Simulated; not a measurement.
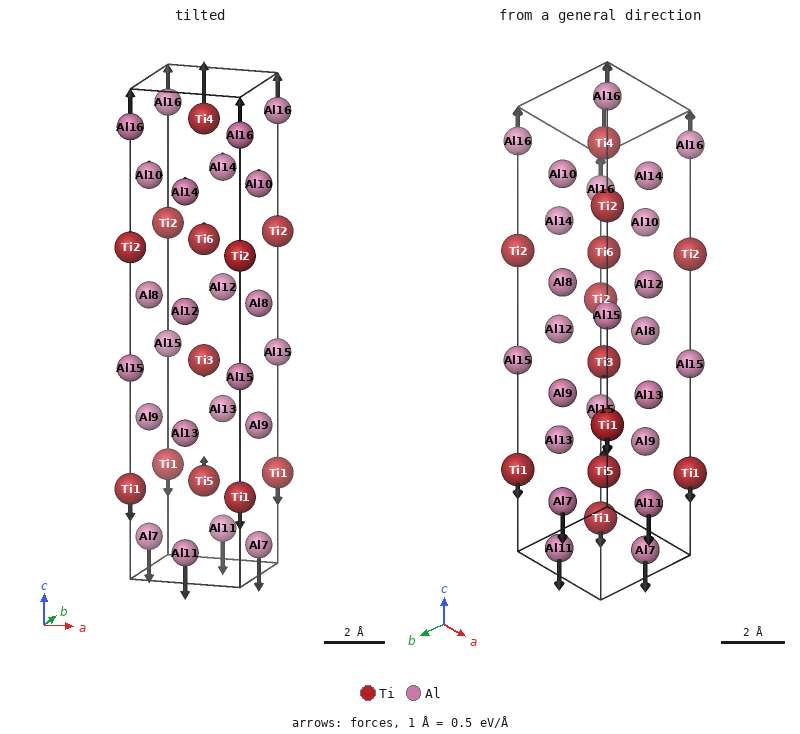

View slightly off an axis and from a general direction, drawn as a spheres-only model. Atoms at the boundary of the simulation cell (the box) are drawn once for each face, edge or corner they touch. The arrows are the computed forces on the atoms.

System: Ti₃Al₅. Setup: DFT PBEsol, scalar-relativistic, plane waves, PAW; 420 eV cutoff, the zone sampled with 10×10×3 points, Gaussian smearing of 0.15 eV, no spin polarisation.

> Judging by the arrows, is the geometry relaxed?

No. The atoms still feel forces of up to about 0.74 eV/Å, far above a usual threshold of 0.01 to 0.03 eV/Å.

> Which atom carries the strongest force?

Ti4, about 0.74 eV/Å.

The structure comes from a structure listed in the Materials Project. The crystal was then opened or pressed together across a cut. It went into a calculation with the program.

Time and hardware: the PBEsol single point behind this (16 atoms in its input) needed 37 s of wall time on 2 threads of Arm Neoverse V2, with a peak memory of 0.81 GiB. The host was shared, so the time is rough. The program was a development build.
